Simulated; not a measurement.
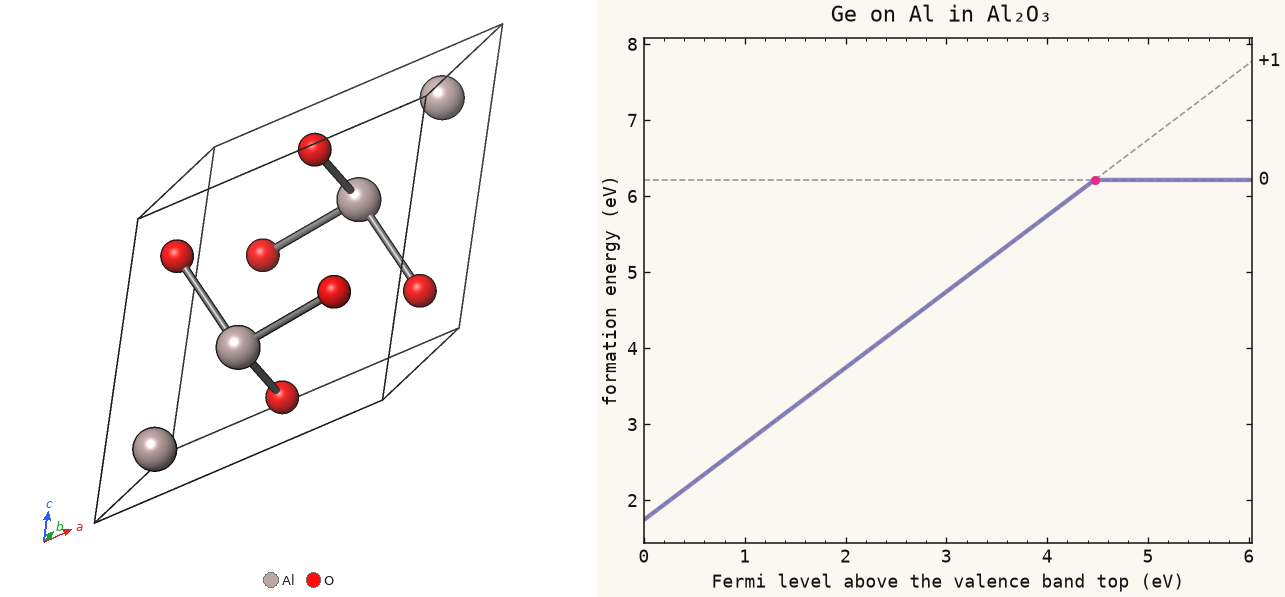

Method: plane-wave DFT with PAW datasets, no spin-orbit coupling: charge states of a defect in a supercell, each relaxed, energies with the Fermi level at the host's valence band top, point-charge and alignment terms added, levels over that top; states with a carrier in a band of the host get no energy and no level, and a charge is named only where none of them lies lower; host gap over the whole zone. Level: PBEsol.

- host atoms in supercell: 40
- wave cutoff: 420 eV
- k mesh: 2×2×2
- k shift: (0.5, 0.5, 0.5) (mesh steps)
- xc grid: 2
- gaussian smearing: 0.02 eV
- start displacement: 0 Å
- electrons started on: no chosen atoms
- host gap: 6.03 eV

Cell as given: a = 5.140 Å, b = 5.140 Å, c = 5.140 Å, α = 55.34°, β = 55.34°, γ = 55.34°; 10 atoms.

Caption: Formation energy of each charge state against the Fermi level for Ge on Al in Al₂O₃. The thick line follows the lowest charge state; the axis spans the host's computed gap. The cell is drawn beside the plot.

The stable charge changes at 4.48 eV (+1/0) above the valence band top. Of the charges run, the lowest is +1 at the valence band top, +1 at mid-gap and 0 at the conduction band bottom, 6.03 eV higher. With the Fermi level at mid-gap the formation energy is 4.8 eV against the elements' standard states.

Limits of the calculation: no random start, atoms held to the supercell's symmetry; small supercell.

Wall time of the runs with 40 atoms in the input: PBEsol single point, 1.3 s; PBEsol relaxation (2 runs), 18 to 29 s each. They ran on 8 threads of Arm Neoverse V1. Launch command: `dft run input.yaml --threads 8 --pin off --max-ram 16384MiB --backend cpu --events-out ev --progress --plain --runs-dir out`. Each time covers all that its run computed. The machines were shared, and the program was a development build.
